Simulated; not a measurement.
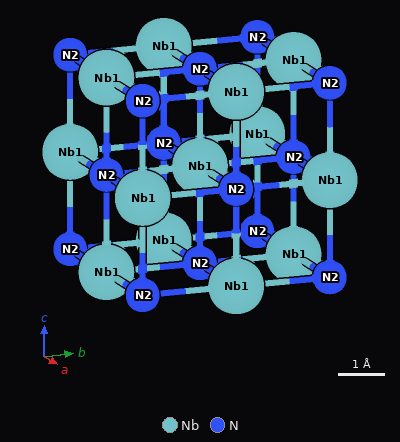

*The structure as given in the input (ball-and-stick view of the cell 4 times as large as that of the calculation, set on its symmetry axes, seen slightly off an axis; atoms are numbered from 1 in the order of the input).*

# Run report: NbN, geometry relaxation

System: NbN (Fm-3m, 2 atoms in the cell).
Method: DFT PBE, scalar-relativistic, plane waves, PAW, no spin polarisation.

The structure comes from a database or a generator, so it may or may not be a known phase. Figures and captions count atoms from 1; the log counts them from 0 in places.

### Output
```
Engine: dft, aarch64-unknown-linux-gnu
Pseudopotentials: kind: paw
Pseudopotential: Nb, paw, valence charge 13, recommended cutoff 420 eV (normal), Nb.paw
Pseudopotential: N, paw, valence charge 5, recommended cutoff 420 eV (normal), N.paw
Functional definition: PBE
  parameter kappa = 0.804
  parameter beta = 0.06672455060314922
  exchange = pbe_x(kappa = kappa, mu = beta*pi^2/3)
  correlation = pbe_c(beta = beta)
Crystal: 2 atoms, lattice volume = 21.637 Å³
Basis set: ecut = 420 eV, 411 PW (Γ), exchange–correlation on 48×48×48 points (8 copies of the dense FFT grid, shifted against one another)
Bands: 13, of which v1, the nominal top of the filled ones, is band 9 counted from 1 (8 counted from 0)
Symmetry: 48 space group operations
Space group: Fm-3m (ITA 225), of the structure as read, at distance tolerance 2.8e-5 Å
k-points: 328 of 10648
Non-local potential: Nb, projectors of the file, l = 0: 3, l = 1: 2, l = 2: 2, l = 3: 1
Non-local potential: N, projectors of the file, l = 0: 2, l = 1: 2, l = 2: 1
PAW form: soft (Blöchl's): semilocal exchange-correlation on the pseudo side does not see the compensation charge
PAW one-centre angular grid: Nb, 590 points (default); XC on 64 Gauss nodes
PAW one-centre angular grid: N, 110 points (default); XC on 64 Gauss nodes
Initial density: superposition of atomic densities (neutral atoms: chi_scale 0, normalization atom), corrected by the library's trained network
Initial wavefunctions: pseudopotential atomic-orbital guess
Functional: x = pbe(κ = 0.804, μ = 0.2195149727645171), c = pbe(β = 0.06672455060314922)
SCF iter   1: F=—  HF=-4938.212289 eV  |F-HF|=—  |Δ(HF+E_count)|=         —  Δρ=2.20e-3  dr2=5.08e-4  ethr=1.77e-3  ⟨swp⟩=5.1  Hψ=49682  notcnv=0  defer=33
automatic band count: the SCF goes on with 17 bands, as 13 were too few: the levels above may hold too much charge
preconditioner: auto → none  [metal: Δε(μ)=0.002 eV  Ē_g=14.782 eV  σ=0.100 eV  W_gap=0.01  n_scr=8 (ndim 8)  ℏωp=25.2 eV  f_vac=0.000  D(μ)=1.07/eV (n_scr^D=14)  sad-step TF]
SCF iter   2: F=—  HF=-4938.212249 eV  |F-HF|=—  |Δ(HF+E_count)|=   3.97e-5  Δρ=1.30e-3  dr2=1.99e-4  ethr=2.82e-6  ⟨swp⟩=2.5  Hψ=10369  notcnv=0  defer=38
SCF iter   3: F=—  HF=-4938.212323 eV  |F-HF|=—  |Δ(HF+E_count)|=   7.36e-5  Δρ=1.89e-4  dr2=7.07e-6  ethr=1.11e-6  ⟨swp⟩=2.5  Hψ=5859  notcnv=0  defer=38
SCF iter   4: F=—  HF=-4938.212318 eV  |F-HF|=—  |Δ(HF+E_count)|=   4.12e-6  Δρ=4.39e-5  dr2=9.95e-8  ethr=3.93e-8  ⟨swp⟩=2.8  Hψ=7462  notcnv=0  defer=38
iter 5 did not close the SCF: its close was put off for the readings that it lacked (scf_convergence_deferred on its scf_iter line)
SCF iter   5: F=-4938.212319 eV  HF=-4938.212319 eV  |F-HF|=2.15e-9  |Δ(HF+E_count)|=   2.79e-7  Δρ=7.33e-6  dr2=5.34e-9  ethr=5.53e-10  ⟨swp⟩=2.2  Hψ=6355  notcnv=0  defer=38
SCF iter   6: F=-4938.212319 eV  HF=-4938.212319 eV  |F-HF|=5.23e-10  |Δ(HF+E_count)|=  1.18e-11  Δρ=2.35e-6  dr2=6.82e-10  ethr=2.97e-11  ⟨swp⟩=7.3  Hψ=29140  notcnv=0
SCF 1 converged in 6 iterations: F = -4938.212319 eV  dr2 = 6.82e-10
  greatest PAW one-centre occupation: 0.998 electrons in one spin orbital (limit 2), on the Nb atom at site 0 (counted from 0), in its partial waves of l = 0
relax step   1: F+E_penalty+E_count = -4938.21231871 eV  Δ(F+E_penalty+E_count) = +0.000e0 eV  max|allowed force component| = 1.002e-28 eV/Å  Δτ_max = 0.0000 Å  P = -0.420 GPa  Ω = 21.637 Å³  (6 SCF iters, dr2 threshold 1.00e-7 eV, accepted)
Crystal: 2 atoms, lattice volume = 21.598 Å³
Bands: 17, of which v1, the nominal top of the filled ones, is band 9 counted from 1 (8 counted from 0)
Initial density: handed on by an earlier stage of this run
Initial wavefunctions: those handed on with the density
iter 1 solved again at ethr=2.15e-7 eV; its pass at ethr=3.10e-3 eV (dr2=3.87e-5 eV) is discarded
SCF iter   1: F=—  HF=-4938.212468 eV  |F-HF|=—  |Δ(HF+E_count)|=         —  Δρ=4.00e-4  dr2=3.74e-5  ethr=2.15e-7  ⟨swp⟩=1.0  Hψ=26890  notcnv=0
preconditioner: auto → none  [metal: Δε(μ)=0.001 eV  Ē_g=14.801 eV  σ=0.100 eV  W_gap=0.01  n_scr=8 (ndim 8)  ℏωp=25.3 eV  f_vac=0.000  D(μ)=1.07/eV (n_scr^D=14)]
SCF iter   2: F=—  HF=-4938.212458 eV  |F-HF|=—  |Δ(HF+E_count)|=   9.75e-6  Δρ=1.72e-4  dr2=7.87e-6  ethr=2.08e-7  ⟨swp⟩=1.0  Hψ=5576  notcnv=0
iter 3 did not close the SCF: its close was put off for the readings that it lacked (scf_convergence_deferred on its scf_iter line)
SCF iter   3: F=-4938.212456 eV  HF=-4938.212456 eV  |F-HF|=1.81e-8  |Δ(HF+E_count)|=   1.63e-6  Δρ=1.94e-5  dr2=5.20e-8  ethr=4.37e-8  ⟨swp⟩=1.1  Hψ=5720  notcnv=0
iter 4 did not close the SCF: its close was put off for the readings that it lacked (scf_convergence_deferred on its scf_iter line)
SCF iter   4: F=-4938.212456 eV  HF=-4938.212456 eV  |F-HF|=4.13e-10  |Δ(HF+E_count)|=   2.65e-9  Δρ=3.29e-6  dr2=1.57e-9  ethr=2.89e-10  ⟨swp⟩=2.5  Hψ=7670  notcnv=0
iter 5 did not close the SCF: its close was put off for the readings that it lacked (scf_convergence_deferred on its scf_iter line)
SCF iter   5: F=-4938.212456 eV  HF=-4938.212456 eV  |F-HF|=1.00e-11  |Δ(HF+E_count)|=  1.48e-10  Δρ=3.55e-7  dr2=5.47e-12  ethr=8.75e-12  ⟨swp⟩=2.8  Hψ=8542  notcnv=0
SCF iter   6: F=-4938.212456 eV  HF=-4938.212456 eV  |F-HF|=9.09e-13  |Δ(HF+E_count)|=  1.09e-11  Δρ=2.41e-8  dr2=5.68e-14  ethr=1.00e-12  ⟨swp⟩=3.8  Hψ=18986  notcnv=0
SCF 2 converged in 6 iterations: F = -4938.212456 eV  dr2 = 5.68e-14
relax step   2: F+E_penalty+E_count = -4938.21245637 eV  Δ(F+E_penalty+E_count) = -1.377e-4 eV  max|allowed force component| = 4.049e-29 eV/Å  Δτ_max = 0.0000 Å  P = +0.148 GPa  Ω = 21.598 Å³  energy of the carried Pulay correction = +1.040e-4 eV  (6 SCF iters, dr2 threshold 2.00e-7 eV, accepted)
Crystal: 2 atoms, lattice volume = 21.608 Å³
iter 1 solved again at ethr=1.47e-8 eV; its pass at ethr=3.10e-3 eV (dr2=2.64e-6 eV) is discarded
SCF iter   1: F=—  HF=-4938.212438 eV  |F-HF|=—  |Δ(HF+E_count)|=         —  Δρ=1.04e-4  dr2=2.55e-6  ethr=1.47e-8  ⟨swp⟩=1.0  Hψ=26888  notcnv=0
preconditioner: auto → none  [metal: Δε(μ)=0.001 eV  Ē_g=14.793 eV  σ=0.100 eV  W_gap=0.00  n_scr=8 (ndim 8)  ℏωp=25.3 eV  f_vac=0.000  D(μ)=1.07/eV (n_scr^D=14)]
SCF iter   2: F=—  HF=-4938.212434 eV  |F-HF|=—  |Δ(HF+E_count)|=   3.50e-6  Δρ=4.51e-5  dr2=5.41e-7  ethr=1.42e-8  ⟨swp⟩=1.0  Hψ=5576  notcnv=0
iter 3 did not close the SCF: its close was put off for the readings that it lacked (scf_convergence_deferred on its scf_iter line)
SCF iter   3: F=-4938.212434 eV  HF=-4938.212434 eV  |F-HF|=1.08e-9  |Δ(HF+E_count)|=   1.12e-7  Δρ=5.00e-6  dr2=3.32e-9  ethr=3.01e-9  ⟨swp⟩=1.1  Hψ=5726  notcnv=0
iter 4 did not close the SCF: its close was put off for the readings that it lacked (scf_convergence_deferred on its scf_iter line)
SCF iter   4: F=-4938.212434 eV  HF=-4938.212434 eV  |F-HF|=3.27e-11  |Δ(HF+E_count)|=  1.66e-10  Δρ=8.64e-7  dr2=1.13e-10  ethr=1.85e-11  ⟨swp⟩=2.5  Hψ=7840  notcnv=0
iter 5 did not close the SCF: its close was put off for the readings that it lacked (scf_convergence_deferred on its scf_iter line)
SCF iter   5: F=-4938.212434 eV  HF=-4938.212434 eV  |F-HF|=9.09e-13  |Δ(HF+E_count)|=  7.28e-12  Δρ=9.02e-8  dr2=3.68e-13  ethr=1.00e-12  ⟨swp⟩=1.9  Hψ=7237  notcnv=0
SCF iter   6: F=-4938.212434 eV  HF=-4938.212434 eV  |F-HF|=0.00e0  |Δ(HF+E_count)|=  1.82e-12  Δρ=9.69e-9  dr2=1.23e-14  ethr=1.00e-12  ⟨swp⟩=3.0  Hψ=18240  notcnv=0
SCF 3 converged in 6 iterations: F = -4938.212434 eV  dr2 = 1.23e-14
relax step   3: F+E_penalty+E_count = -4938.21243401 eV  Δ(F+E_penalty+E_count) = +2.236e-5 eV  max|allowed force component| = 6.672e-30 eV/Å  Δτ_max = 0.0000 Å  P = -0.000 GPa  Ω = 21.608 Å³  energy of the carried Pulay correction = +7.692e-5 eV  (6 SCF iters, accepted)
Initial wavefunctions: pseudopotential atomic-orbital guess (no wavefunctions were taken with the density)
iter 1 solved again at ethr=4.74e-8 eV; its pass at ethr=3.10e-3 eV (dr2=8.53e-6 eV) is discarded
SCF iter   1: F=—  HF=-4938.212360 eV  |F-HF|=—  |Δ(HF+E_count)|=         —  Δρ=7.73e-6  dr2=2.44e-9  ethr=4.74e-8  ⟨swp⟩=3.0  Hψ=40572  notcnv=0
preconditioner: auto → none  [metal: Δε(μ)=0.001 eV  Ē_g=14.794 eV  σ=0.100 eV  W_gap=0.00  n_scr=8 (ndim 8)  ℏωp=25.3 eV  f_vac=0.000  D(μ)=1.07/eV (n_scr^D=14)]
SCF iter   2: F=—  HF=-4938.212356 eV  |F-HF|=—  |Δ(HF+E_count)|=   3.10e-6  Δρ=3.48e-6  dr2=3.20e-10  ethr=1.36e-11  ⟨swp⟩=2.1  Hψ=8580  notcnv=0
iter 3 did not close the SCF: its close was put off for the readings that it lacked (scf_convergence_deferred on its scf_iter line)
SCF iter   3: F=-4938.212356 eV  HF=-4938.212356 eV  |F-HF|=2.82e-11  |Δ(HF+E_count)|=  9.06e-10  Δρ=5.91e-7  dr2=1.05e-11  ethr=1.78e-12  ⟨swp⟩=2.1  Hψ=7355  notcnv=0
iter 4 did not close the SCF: its close was put off for the readings that it lacked (scf_convergence_deferred on its scf_iter line)
SCF iter   4: F=-4938.212356 eV  HF=-4938.212356 eV  |F-HF|=0.00e0  |Δ(HF+E_count)|=  2.82e-11  Δρ=6.27e-8  dr2=3.16e-13  ethr=1.00e-12  ⟨swp⟩=1.0  Hψ=5576  notcnv=0
iter 5 did not close the SCF: its close was put off for the readings that it lacked (scf_convergence_deferred on its scf_iter line)
SCF iter   5: F=-4938.212356 eV  HF=-4938.212356 eV  |F-HF|=3.64e-12  |Δ(HF+E_count)|=  1.82e-12  Δρ=1.35e-8  dr2=1.74e-14  ethr=1.00e-12  ⟨swp⟩=1.0  Hψ=5576  notcnv=0
iter 6 did not close the SCF: its close was put off for the readings that it lacked (scf_convergence_deferred on its scf_iter line)
SCF iter   6: F=-4938.212356 eV  HF=-4938.212356 eV  |F-HF|=1.82e-12  |Δ(HF+E_count)|=    0.00e0  Δρ=1.97e-9  dr2=7.53e-16  ethr=1.00e-12  ⟨swp⟩=1.0  Hψ=5576  notcnv=0
SCF iter   7: F=-4938.212356 eV  HF=-4938.212356 eV  |F-HF|=9.09e-13  |Δ(HF+E_count)|=  1.82e-12  Δρ=5.51e-10  dr2=3.63e-17  ethr=1.00e-12  ⟨swp⟩=2.0  Hψ=13522  notcnv=0
SCF 4 converged in 7 iterations: F = -4938.212356 eV  dr2 = 3.63e-17
relax step   4: F+E_penalty+E_count = -4938.21235641 eV  Δ(F+E_penalty+E_count) = +7.759e-5 eV  max|allowed force component| = 1.114e-29 eV/Å  Δτ_max = 0.0000 Å  P = -0.006 GPa  Ω = 21.608 Å³  stress off target by 5.77e-3 GPa  SCF on the basis re-selected at this cell (its energy is not comparable with the rows above)  (7 SCF iters)
```

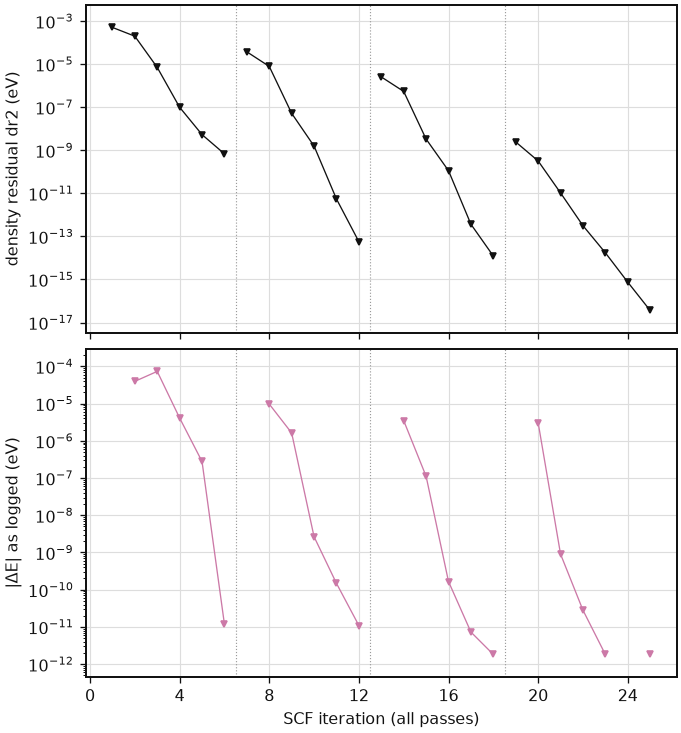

*Convergence of the self-consistent field: density residual dr2 and size of the energy change against the SCF iteration. The dotted lines part the SCF passes of the relaxation: geometry steps, rejected trials and re-solves on a re-selected basis.*

The passes take 6, 6, 6 and 7 iterations.

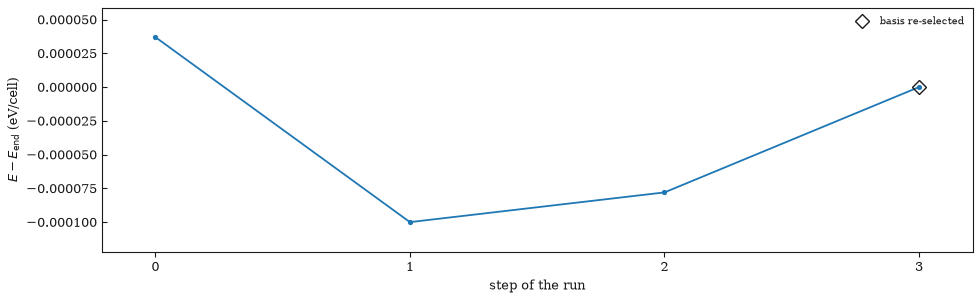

*Progress of the relaxation, step by step (the first geometry is step 0 here and step 1 in the log).*

No atom moves by more than 0.005 Å relative to the cell. After 2 geometry steps the energy has fallen by 0.1 meV per cell of the calculation. All forces vanish by symmetry, so only the cell relaxes. The pressure goes from −0.42 to −0.01 GPa. A last SCF at the same geometry on a re-selected plane-wave basis shifts the energy by +0.1 meV per cell of the calculation.

```
basis re-selected at this cell: Δ(F+E_penalty+E_count) = +7.759e-5 eV, ΔP = -0.005 GPa vs the last step (what re-selecting the basis moved, of the pressure what is left beyond the Pulay correction that the steps carried, after the strain that the cell walked since its last selection, with what the two solves' SCF thresholds leave and, on support functions, any second-order correction that the steps lacked; it is no measure of the basis error at this ecutwfc). This SCF's stress stands 5.77e-3 GPa from its target on what of the cell is left free (relax.cell.stress_tol is 5.00e-2 GPa) and its largest allowed force component is 1.11e-29 eV/Å (relax.f_tol is 1.00e-2 eV/Å): within both
SCF converged after 7 iterations
Free energy (F): -4938.212356 eV
Harris-Foulkes:  -4938.212356 eV  (|F-HF|=9.09e-13)
Internal energy: -4938.206992 eV  (E = F + TS)
E sigma→0 (E₀):  -4938.209674 eV
Entropy (-TS):   -0.005364 eV (-2.682 meV/atom)
Fermi energy:    20.157190 eV
--- Per-component energies (eV) ---
  E_band       = -16.906639
  E_kinetic    = 527.486048
  E_local      = -735.496601  (includes V_loc(G=0)·N_el)
  E_nonlocal   = 163.714339
  E_hartree    = 222.104266
  E_xc         = -236.935730
  E_vxc        = -291.216482  (∫ρ·V_xc dr)
  E_paw        = -3199.985977  (= ΣΔE_a)
  E_vpaw       = -125.602562  (= ΣTr[D̂ρ^β])
  E_aug_tail   = 0.000087  (compensation charges beyond the density's cutoff)
  E_ewald      = -1679.093424
  E_smearing   = -0.005364  (= −TS)
  E_closure    = -0.000000  (closes the sum)
  Σ components = -4938.212356   (vs F -4938.212356, Δ=0.00e0)
--- Forces (eV/Å), atoms counted from 1 ---
  atom   1  Nb     0.00000000     0.00000000     0.00000000
  atom   2  N     -0.00000000     0.00000000    -0.00000000
  max |Σ_I F_I| component: 1.98e-29 eV/Å
--- Stress (GPa, compression-positive) ---
       -0.005766      -0.000000      -0.000000
       -0.000000      -0.005766       0.000000
       -0.000000       0.000000      -0.005766
  P = ⅓ Tr σ = -0.0058 GPa (-0.058 kbar)
--- Band table (eV; the first three rows and the last of 328) ---
  k-point 0: bands = ["-36.2249", "-11.9082", "-11.9082", "-11.9082", "2.6779", "16.8877", "16.8877", "16.8877", "18.2105", "18.2105", "18.2105", "20.0314", "20.0314", "23.2275", "29.5543", "42.5108", "42.5108"]
  k-point 1: bands = ["-36.2224", "-11.9299", "-11.9100", "-11.9100", "2.7217", "16.6182", "16.6845", "16.6845", "18.2936", "18.2936", "18.3627", "20.2492", "20.2492", "23.3549", "29.6883", "41.9946", "42.2597"]
  k-point 2: bands = ["-36.2151", "-11.9929", "-11.9152", "-11.9152", "2.8502", "16.0235", "16.2258", "16.2258", "18.4851", "18.4851", "18.6378", "20.8062", "20.8062", "23.7083", "30.0717", "40.9032", "41.5486"]
  k-point 327: bands = ["-36.0587", "-12.5149", "-12.4439", "-12.2628", "3.9851", "13.6397", "14.2180", "14.2329", "19.6288", "20.4966", "22.8865", "23.4612", "24.6093", "31.4246", "31.6030", "32.2678", "35.9479"]
--- Relaxed structure (3 steps of the walk, 3 accepted, 1 SCFs on fresh bases) ---
  F+E_penalty+E_count = -4938.21235641 eV   max|allowed force component| = 1.114e-29 eV/Å   (the final SCF, on the basis selected at the relaxed cell)
  cell:  # Å, volume = 21.6082 Å³
    - [1.4012273090462873e-33, 2.210699666599333, 2.210699666599333]
    - [2.210699666599333, 6.369215041119487e-34, 2.210699666599333]
    - [2.210699666599333, 2.210699666599333, 1.1719355675659858e-33]
  atoms:
    - { symbol: Nb, position: [0.5, 0.5, 0.5] }
    - { symbol: N, position: [1.904859662084879e-35, -1.904859662085044e-35, -1.3606140443475206e-35] }
```

### Trajectory as extended XYZ (Å, eV, eV/Å), 4 frames, from step=1 to step=4
```
2
Lattice="0.0000 2.2117 2.2117 2.2117 0.0000 2.2117 2.2117 2.2117 0.0000" Properties=species:S:1:pos:R:3:forces:R:3 step=1 energy=-4938.21232 pressure_GPa=-0.42
Nb    2.2117    2.2117    2.2117    0.0000   0.0000   0.0000
N     0.0000    0.0000    0.0000    0.0000   0.0000   0.0000
2
Lattice="0.0000 2.2103 2.2103 2.2103 0.0000 2.2103 2.2103 2.2103 0.0000" Properties=species:S:1:pos:R:3:forces:R:3 step=2 energy=-4938.21246 pressure_GPa=0.15
Nb    2.2103    2.2103    2.2103    0.0000   0.0000   0.0000
N     0.0000    0.0000    0.0000    0.0000   0.0000   0.0000
2
Lattice="0.0000 2.2107 2.2107 2.2107 0.0000 2.2107 2.2107 2.2107 0.0000" Properties=species:S:1:pos:R:3:forces:R:3 step=3 energy=-4938.21243 pressure_GPa=-0.00
Nb    2.2107    2.2107    2.2107    0.0000   0.0000   0.0000
N     0.0000    0.0000    0.0000    0.0000   0.0000   0.0000
2
Lattice="0.0000 2.2107 2.2107 2.2107 0.0000 2.2107 2.2107 2.2107 0.0000" Properties=species:S:1:pos:R:3:forces:R:3 step=4 energy=-4938.21236 pressure_GPa=-0.01
Nb    2.2107    2.2107    2.2107    0.0000   0.0000   0.0000
N     0.0000    0.0000    0.0000    0.0000   0.0000   0.0000
```

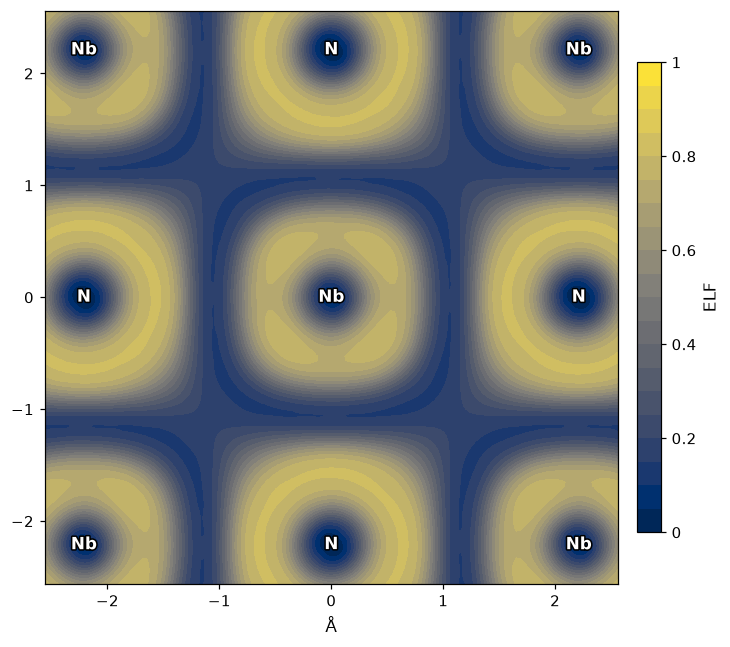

*ELF on the (100) plane of the conventional cell.*

Atoms in the plane: Nb and N. Nb–N (2.21 Å): the ELF is about 0.15 at the midpoint; a polar contact without a shared pair, in a metal. The strong features right at Nb lie inside the PAW spheres (semicore, d or f shells) and say nothing about bonding. The fields are those of the smooth PAW valence density.

This output came from the following input.

### The input
```yaml
crystal:
  lattice:
    - [0.0, 2.2116966605, 2.2116966605]
    - [2.2116966605, 0.0, 2.2116966605]
    - [2.2116966605, 2.2116966605, 0.0]
  atoms:
    - { symbol: Nb, position: [0.5, 0.5, 0.5] }
    - { symbol: "N", position: [0.0, 0.0, 0.0] }
basis:
  ecutwfc: 420
kpoints:
  mp_grid: { grid: [22, 22, 22] }
hamiltonian:
  xc: pbe
scf:
  occupations: { method: gaussian, width: 0.1 }
output:
  forces: true
  stress: true
  eigenvalues: true
  write_density: true
  write_potential: true
  elf: true
  volumetric_format: npy
relax:
  adjacent_minimum: "off"
  f_tol: 0.01
  max_steps: 80
  cell: { stress_tol: 0.05 }
```

Run as:
```bash
dft run input.yaml --threads 1 --pin off --max-ram 2560MiB --backend cpu --events-out ev --progress --plain --runs-dir out
```

### Summary

- outcome: converged
- space group (tolerance 0.01 Å): Fm-3m (225)
- electrons treated: 18
- free energy: −4938.2124 eV
- Fermi energy: 20.157 eV
- gap on the k-point mesh: none (metallic)
- pressure: −0.01 GPa
- final volume: 21.61 Å³
- largest force (length of the vector) at the end: under 0.001 eV/Å
- final cell: a = 3.126 Å, b = 3.126 Å, c = 3.126 Å, α = 60.00°, β = 60.00°, γ = 60.00°
- hardware: 1 thread of Arm Neoverse V1, 24 GiB of memory available, shared host
- wall time: 30 s
- peak memory: 0.4 GiB
